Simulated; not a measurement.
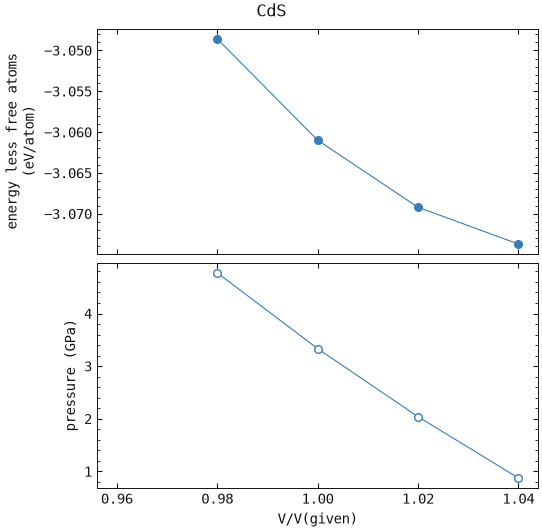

The plot gives the computed energy less free atoms and pressure against V/V(given) for CdS, space group F-43m (No. 216).

Structure:
```yaml
crystal:
  lattice:
    - [0.00000, 2.91000, 2.91000]
    - [2.91000, 0.00000, 2.91000]
    - [2.91000, 2.91000, 0.00000]
  atoms:
    - { symbol: Cd, position: [0.00000, 0.00000, 0.00000] }
    - { symbol: S, position: [0.75000, 0.75000, 0.75000] }
```

How it was computed, with an electronic-structure code: periodic Kohn-Sham DFT of a crystal at fixed atoms, scaled to the stated factor times the given cell; pressure positive in compression, energy less spherical unpolarised free atoms. Level: PBE.

- method: all-electron LAPW
- relativity: scalar
- k mesh: 8×8×8
- occupations: Fermi–Dirac
- smearing width: 0.01 eV
- basis error target: 1 (meV/atom)
- nucleus: Gaussian

V(given) is 24.64 Å³/atom.

The point at V/V(given) 0.96 is left out of the plot. What does the calculation give there?

```json
{"V/V(given)": "0.96", "energy less free atoms (eV/atom)": "-3.0315", "pressure (GPa)": "6.374"}
```

Limits of the calculation: the volumes run don't bracket the minimum of the energy, so any equilibrium value is extrapolated.

Run times: 5 timed runs behind this (inputs of 2 atoms) took 8.2 to 15 s of wall time each (median 8.6 s), on one thread (processor not recorded). The program was a development build.
